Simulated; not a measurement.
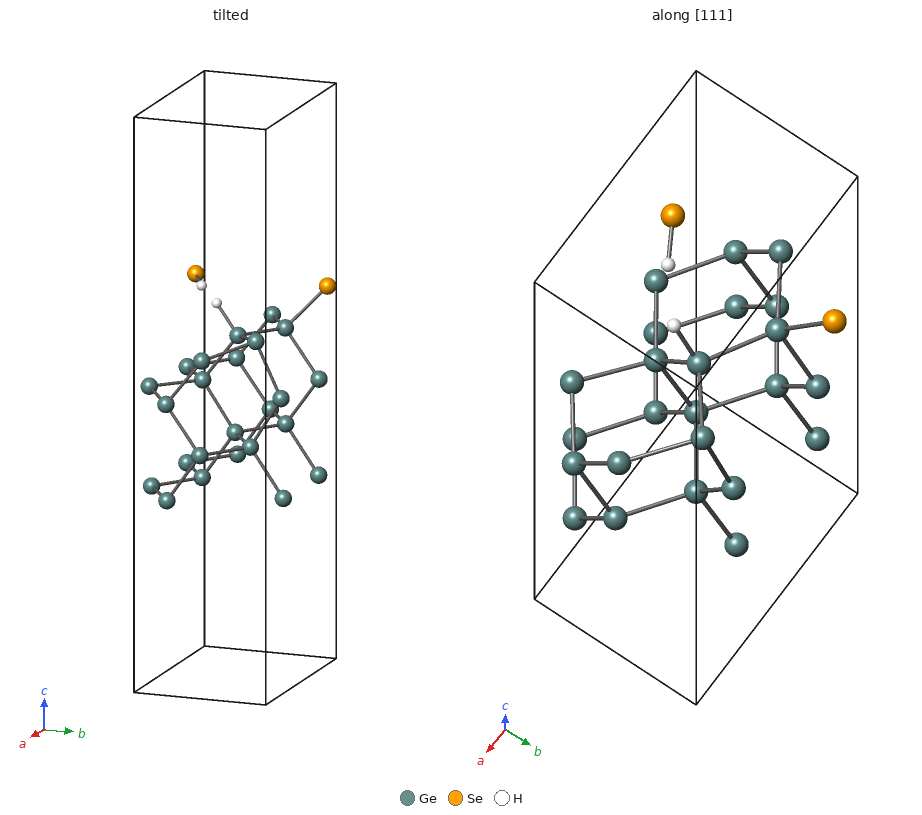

Shown here is a ball-and-stick view of the crystal, taken slightly off an axis and along [111]. Atoms at the boundary of the simulation cell (the box) are drawn once for each face, edge or corner they touch.

What structure is drawn here?

- Chemical formula Ge16H2Se.
- Counting shared atoms by their share gives 16 Ge, 2 H, 1 Se, or 19 atoms.

The model was built from a measured structure from the Crystallography Open Database, from which, or from its relaxed cell, a slab was cut and an adsorbate added. The atoms were relaxed in a fixed cell with the program, DFT PBE+D3(BJ), scalar-relativistic, plane waves, PAW, but for eight held in place.

Run time: the PBE+D3(BJ) relaxation behind this (19 atoms in its input) took 33 min of wall time on 4 threads of Arm Neoverse V2, with a peak memory of 3.6 GiB. The host was shared, and the program was a development build.
